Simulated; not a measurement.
System: MnPd, space group Pm-3m (No. 221).

Starting cell:
```xyz
2
Lattice="3.1101 0.0000 0.0000 0.0000 3.1101 0.0000 0.0000 0.0000 3.1101" Properties=species:S:1:pos:R:3 pbc="T T T"
Mn    0.0000    0.0000    0.0000
Pd    1.5551    1.5551    1.5551
```

Calculation: several magnetic starts of one crystal ranked with cell and atoms relaxed in each order, signs over the magnetic atoms (u up, d down), a propagation vector with a half doubling the cell with reversed moments; plane-wave DFT of a periodic cell. Level: PBE.

- cell charge: 0 e
- exact exchange fraction: 0
- dispersion correction: none
- potentials: PAW default
- wave cutoff: 420 eV
- k mesh: 14x14x14
- k shift: none
- occupation rule: Gaussian
- occupation width: 0.1 eV

The k mesh is that of the cell as given; doubled cells use half as many points along the doubled vectors; key: 1 = non-magnetic; 2 = ferromagnetic; 3 = antiferromagnetic doubled q=(1/2 1/2 1/2).

Describe the result: the energy above the lowest of each magnetic start.

Among these starts the lowest is no. 3; the next, no. 2, is 29 meV/atom higher.

```csv
magnetic start,energy above the lowest (meV/atom),largest site moment (μB),final order
no. 1,750,0.000,non-magnetic
no. 2,29,3.975,ferromagnetic
no. 3,0,3.892,antiferromagnetic
```

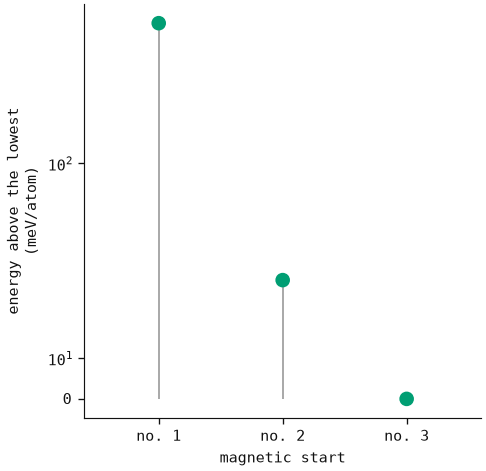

The energy axis is linear near zero and logarithmic beyond.

Cost: 3 timed runs behind this (PBE cell relaxation; inputs of 2 to 4 atoms) took 21 s to 2.3 min of wall time each, on one thread of Arm Neoverse V2. Launch command: `dft run input.yaml --threads 1 --pin off --max-ram 2560MiB --backend cpu --events-out ev --progress --plain --runs-dir out`. The hosts were shared, and the program was a development build.
